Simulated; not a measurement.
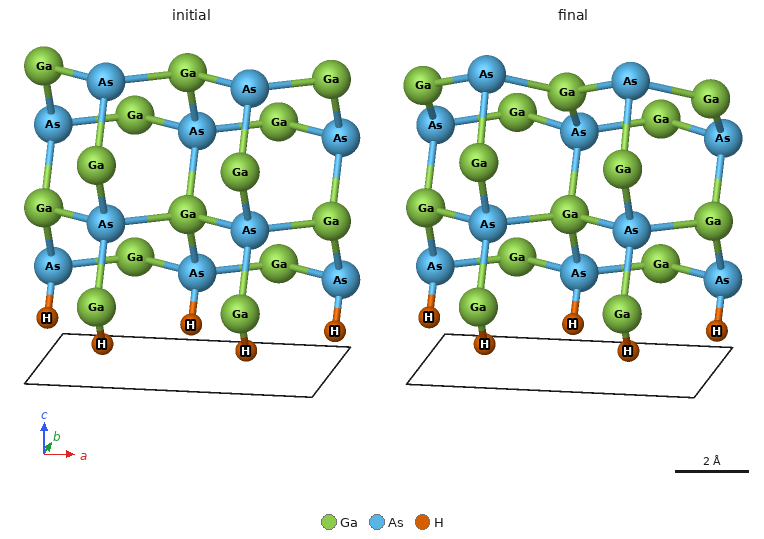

The structure of a slab of composition Ga2As2H (cut from the F-43m phase) before (left) and after (right) a constrained relaxation, at one scale.

A ball-and-stick model of the cell of the calculation, outlined in the plane, without the vacuum (origin shifted), seen slightly off an axis.

Case: clean slab, lower planes held. The slab is the (1 1 0) face of GaAs. 8 atoms are held fixed.

These are results of an electronic-structure code, DFT PBE+D3(BJ), scalar-relativistic, plane waves, PAW, not measurements. (plane-wave cutoff 420 eV; k-point mesh 2 × 3 × 1; occupations gaussian; smearing width 0.05 eV; no spin polarisation; dipole correction; atoms relaxed in a fixed cell; force threshold 0.03 eV/Å; at most 70 steps)

Question: Describe what moved and what it gained.

Answer: The largest moves, 0.60 Å, are those of Ga atoms. Largest moves by element: Ga 0.60 Å, As 0.31 Å, H 0.03 Å. The lattice vectors keep their values. Near-neighbour distances that change, for instance: As–Ga 2.458 → 2.493 Å, Ga–H 1.550 → 1.575 Å, As–Ga 2.458 → 2.473 Å, As–Ga 2.458 → 2.443 Å. Bond angles that change, for instance: Ga–As–Ga 109.5° → 88.7°, Ga–As–Ga 109.5° → 94.0°, As–Ga–As 109.5° → 124.2°. The energy falls by 1.534 eV per cell of the calculation in 5 accepted moves (6 points after the start). Largest force component left free by the constraints: 1.5 eV/Å at the start, 0.012 eV/Å at the end. 1 step only repeated the SCF at the same geometry. Cost: 71 s on 8 threads of Arm Neoverse V1 (shared host), peak memory 2.2 GiB.
